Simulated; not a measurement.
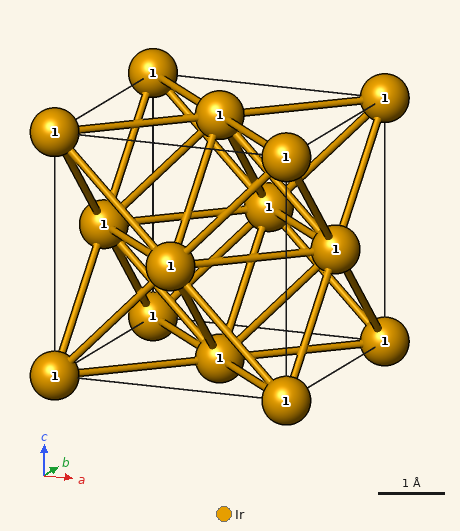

This is solid Ir (set up in Fm-3m). Style: ball-and-stick. Shown: the conventional cell (4 times the calculation's cell), slightly off an axis. Lengths and directions refer to the drawn axes.

These are results of an electronic-structure code, DFT PBE, scalar-relativistic, plane waves, PAW, not measurements. Settings: plane-wave cutoff 420 eV; k-point mesh 18 × 18 × 18; occupations gaussian; smearing width 0.1 eV; no spin polarisation.

Now this is done to it. Every iridium atom is replaced by titanium, which gives Ti. Cell and atoms are relaxed again (to zero pressure within 0.1 GPa, forces under 0.01 eV/Å).

What is the effect?

Answer. The volume per atom goes from 14.50 to 17.39 Å³. The drawn cell changes as follows: a = b = c 3.871 → 4.113 Å (+6.2 %); the volume changes by +19.9 %. The space group stays Fm-3m (No. 225).

Drawn alike, the variant:

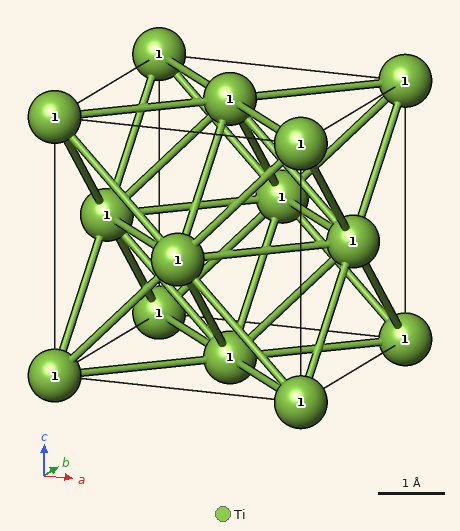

Run times: of two of the runs behind this (PBE cell relaxation), the shorter took 18 s of wall time and the longer 22 s, on one thread of Arm Neoverse N1. The hosts were shared, so the times are rough. The program was a development build.
